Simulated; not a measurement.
This input was run:

```
crystal:
  lattice:
    - [3.3318368866, 1.9236369234, 5.9625691013]
    - [-3.3318368866, 1.9236369234, 5.9625691013]
    - [0.0, -3.8472738467, 5.9625691013]
  atoms:
    - { symbol: In, position: [0.3550974276, 0.3550974276, 0.3550974276] }
    - { symbol: In, position: [0.1449025724, 0.1449025724, 0.1449025724] }
    - { symbol: In, position: [0.6449025724, 0.6449025724, 0.6449025724] }
    - { symbol: In, position: [0.8550974276, 0.8550974276, 0.8550974276] }
    - { symbol: S, position: [0.5478986559, 0.9521013441, 0.25] }
    - { symbol: S, position: [0.25, 0.5478986559, 0.9521013441] }
    - { symbol: S, position: [0.9521013441, 0.25, 0.5478986559] }
    - { symbol: S, position: [0.4521013441, 0.0478986559, 0.75] }
    - { symbol: S, position: [0.75, 0.4521013441, 0.0478986559] }
    - { symbol: S, position: [0.0478986559, 0.75, 0.4521013441] }
basis:
  ecutwfc: 420
kpoints:
  mp_grid: { grid: [6, 6, 6] }
  band_path:
    path:
      - [[0.0, 0.0, 0.0], [0.5, 0.5, 0.5], [0.76394474, 0.23605526, 0.5]]
      - [[0.5, -0.23605526, 0.23605526], [0.5, 0.0, 0.0], [0.0, 0.0, 0.0], [0.36802763, -0.36802763, 0.0]]
      - [[0.63197237, 0.0, 0.36802763], [0.5, 0.0, 0.5], [0.0, 0.0, 0.0]]
    npoints: 14
hamiltonian:
  xc: pbe
scf:
  occupations: { method: gaussian, width: 0.01 }
  n_extra_bands: 25
output:
  forces: true
  stress: true
  eigenvalues: true
  populations: true
  dos: { projected: true, de: 0.02, nscf_kmesh: { grid: [9, 9, 9] } }
  bader: true
  write_density: true
  write_potential: true
  elf: true
  volumetric_format: npy
```

Run as:
```bash
dft run input.yaml --threads 2 --pin off --max-ram 5120MiB --backend cpu --events-out ev --progress --plain --runs-dir out
```

Predict the main features of the band structure and density of states. The path is Γ–T–H2|H0–L–Γ–S0|S2–F–Γ.

A semiconductor. The gap along this path is 0.25 eV and indirect, from the valence-band top between Γ and S0 to the conduction-band bottom at Γ; the smallest direct gap is 0.46 eV, at Γ. The top valence band spans 0.4 eV and the lowest conduction band 2.3 eV. The direct gaps are 2.72 eV at F, 0.46 eV at Γ and 2.38 eV at L. By projected weight, the top eV of the valence band is S 3p almost alone.

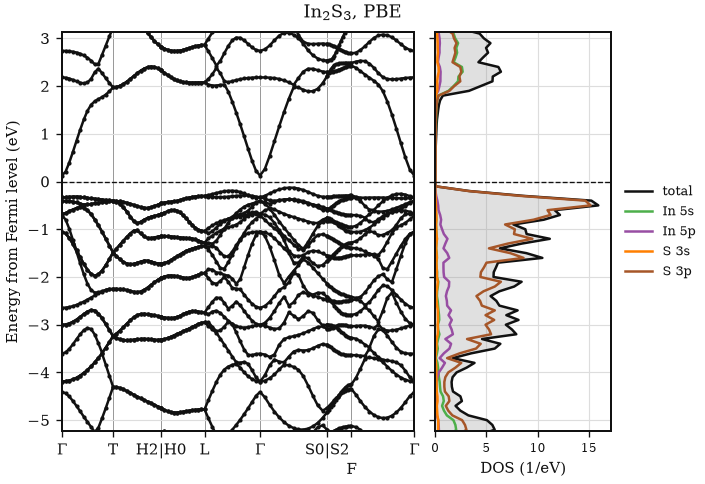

Band structure and density of states. Energies are counted from the Fermi level. The partial curves are projected on Löwdin-orthogonalised atomic shells.

A run of the PBE single point behind this (10 atoms in its input) needed 91 s of wall time on 2 threads of Arm Neoverse V2, with a peak memory of 1.1 GiB. The host was shared, so the time is rough. The program was a development build.
